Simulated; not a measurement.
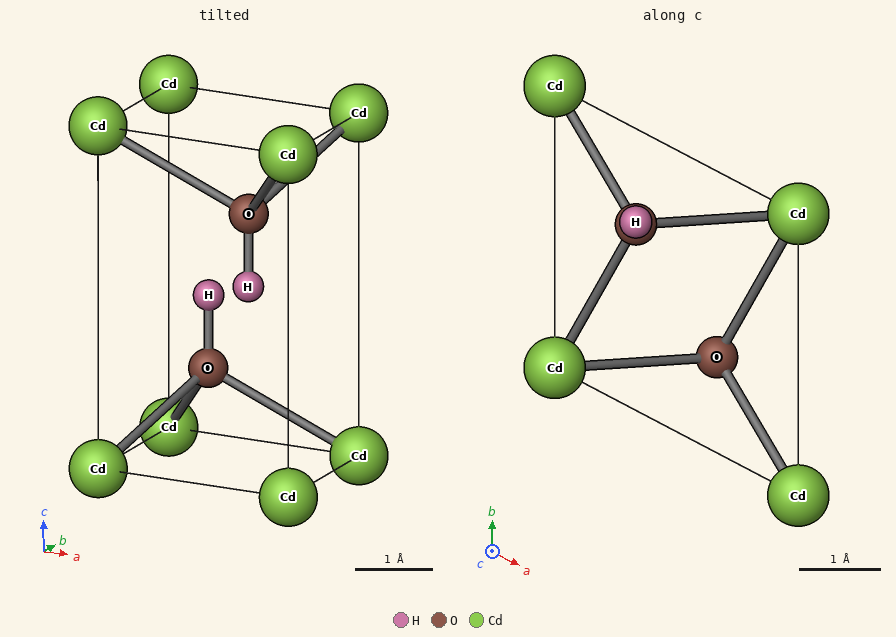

Drawn in the ball-and-stick manner and seen slightly off an axis and along the c axis. The parallelepiped is the unit cell.

CdH₂O₂, a = 3.421 Å, b = 3.503 Å, c = 4.569 Å, α = 90.14°, β = 89.93°, γ = 117.68°. Strictly the space group is P-1 (No. 2, within 0.01 Å). It is a distorted form of a primitive hexagonal structure, space group P-3m1 (No. 164) within 0.45 Å: CaAl₂Si₂ type. The structure comes from a structure listed in the Materials Project. The cell was then strained or its atoms displaced on purpose. It went into a calculation with the program.

This one geometry was computed with an electronic-structure code (DFT, plane waves, PAW) at three levels of theory: HSE06, PBE and r2SCAN.

> Which level gives the highest pressure at this volume, and what does that say about its equilibrium volume?

Highest: PBE (5.5 GPa), which points to the largest equilibrium volume. Lowest, with the smallest volume: HSE06 (1.5 GPa) and r2SCAN (1.1 GPa). Levels within 0.5 GPa of each other can't be told apart.

> How does the band gap change with the level of theory?

PBE: a gap of 1.73 eV, indirect; r2SCAN: a gap of 2.25 eV, indirect; HSE06: a gap of 3.37 eV, indirect.

> Collect the results in a table.

| level | cutoff (eV) | k-mesh of the run's cell | gap (eV) | pressure (GPa) |
| --- | --- | --- | --- | --- |
| HSE06 | 420 | 6×6×4 | 3.37 | 1.5 |
| PBE | 420 | 12×12×6 | 1.73 | 5.5 |
| r2SCAN | 500 | 12×12×6 | 2.25 | 1.1 |

Gaps are taken on the k-mesh, the band path or extra points of each run.

Wall time of the runs with 5 atoms in the input: PBE single point, 7.4 s; r2SCAN single point, 17 s; HSE06 single point, 59 s. They ran on 4 threads of Arm Neoverse V1. Launch command: `dft run input.yaml --threads 4 --pin off --max-ram 4608MiB --backend cpu --events-out ev --progress --plain --runs-dir out`. This isn't a like-for-like benchmark. The hosts were shared, and the program was a development build.
